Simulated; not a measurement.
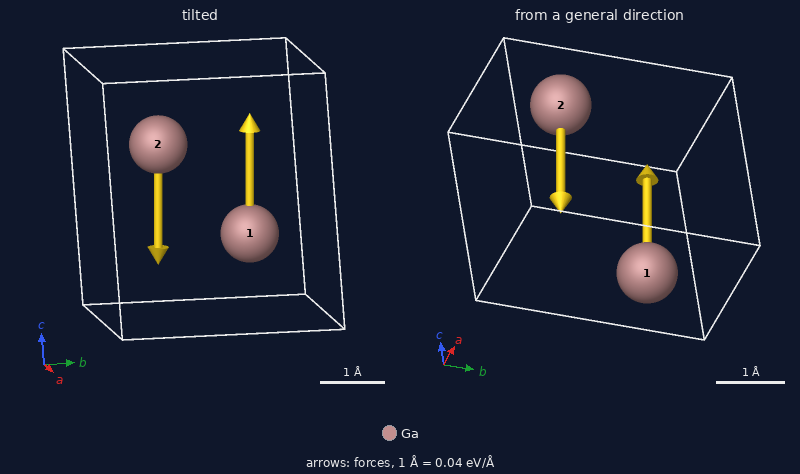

Drawn in the spheres-only manner and seen slightly off an axis and from a general direction. Atoms at the boundary of the cell (the run's own, in a reduced setting) (the box) are drawn once for each face, edge or corner they touch. The arrows are the computed forces on the atoms.

System: Ga. All computed values are from DFT PBEsol, scalar-relativistic, plane waves, PAW. Settings: a kinetic-energy cutoff of 420 eV, k-points about 0.12 Å⁻¹ apart, Gaussian smearing of 0.15 eV, no spin polarisation.

Would an optimiser stop at this geometry?

Answer. No. The atoms still feel forces of up to about 0.06 eV/Å, above a usual threshold of 0.01 to 0.03 eV/Å.

Where does the largest force act?

Answer. Ga1 and Ga2, about 0.06 eV/Å.

The initial geometry was a measured structure from the Crystallography Open Database. The cell was then strained or its atoms displaced on purpose. The program was used for an electronic-structure calculation on it.

Run time: a run of the PBEsol single point behind this (2 atoms in its input) took 47 s of wall time on one thread of Arm Neoverse V2, with a peak memory of 0.73 GiB. The host was shared, so the time is rough. The program was a development build.
